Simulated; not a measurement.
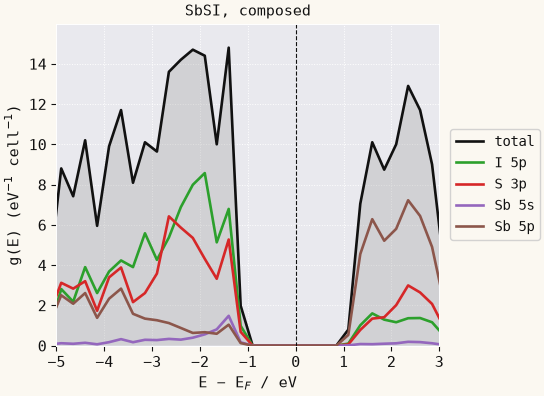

Density of states of SbSI, space group Pnma (No. 62), 12 atoms in the cell, a database entry, rescaled. Method: DFT with a composed functional (r2SCAN exchange, PBE correlation), PAW plane waves, no spin polarisation, 3×3×6 k mesh, 500 eV cutoff, Fermi-Dirac smearing of 0.1 eV. Energies are counted from the Fermi level. The partial curves are projected on Löwdin-orthogonalised atomic shells.

There is a gap; over the k points computed it is 2.15 eV. By projected weight, the top eV of the valence band is I 5p (55 %) and S 3p (35 %); the bottom eV of the conduction band is Sb 5p (65 %), I 5p (15 %) and S 3p (15 %).

The atoms aren't at rest in this cell (largest force 1.4 eV/Å), so the relaxed material can differ. Spin-orbit coupling is left out, which matters for I and Sb.

Run time: the run behind this (12 atoms in its input) needed 5.4 min of wall time on one thread (processor not recorded). The program was a development build.
